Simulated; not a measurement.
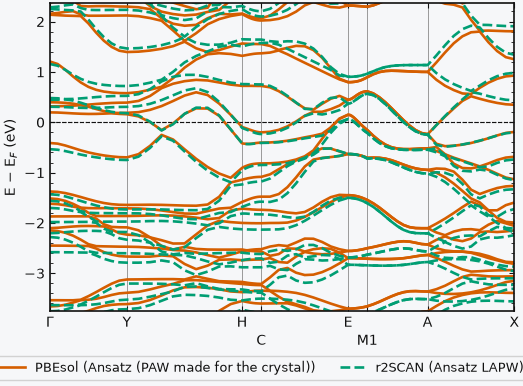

Band structures of TiNi, space group P2_1/m, 4 atoms in the cell (a = 2.88 Å, b = 4.11 Å, c = 4.67 Å, α = 90.00°, β = 97.94°, γ = 90.00°), by two methods on the same cell. Each is counted from its own Fermi level.

Question: How do the methods compare?

Answer: Both give a metal. Levels within 1 eV of the Fermi level in either run differ by 0.05 eV on average and by 0.14 eV at most (at Y). Filled levels 1 to 5 eV under it lie 0.13 eV higher on average in PBEsol (unnamed code (PAW made for the crystal)) than in r2SCAN (LAPW).

Settings. PBEsol (unnamed code (PAW made for the crystal)): PBEsol, PAW data sets made for the crystal, collinear spin, ferromagnetic start that ends with little or no moment, no spin-orbit coupling, 9×7×6 k mesh, Fermi-Dirac smearing of 0.05 eV. r2SCAN (LAPW): all-electron LAPW, collinear spin, ferromagnetic start that ends with little or no moment, no spin-orbit coupling, 9×7×6 k mesh, Fermi-Dirac smearing of 0.05 eV.

In reduced coordinates of the cell that was run, Y is (0, 0, 0.5), H is (−0.466, 0, 0.604), C is (−0.5, 0, 0.5), E is (−0.5, 0.5, 0.5), M1 is (−0.534, 0.5, 0.396), A is (−0.5, 0.5, 0) and X is (−0.5, 0, 0). Bands are joined in order of energy. The two runs differ in basis as well. The cell is at −3 GPa in r2SCAN (LAPW) and −6 GPa in PBEsol (unnamed code (PAW made for the crystal)). The k mesh is thin for a metal, so its Fermi level is uncertain.

Wall times with 4 atoms in the input: PBEsol band structure, 52 s; r2SCAN band structure, 75 s. They ran on 4 threads of Arm Neoverse V2. Launch command: `dft run input.yaml --threads 4 --pin off --max-ram 12288MiB --backend cpu --events-out ev --progress --plain --runs-dir out`. This isn't a like-for-like benchmark. The hosts were shared, and the program was a development build.
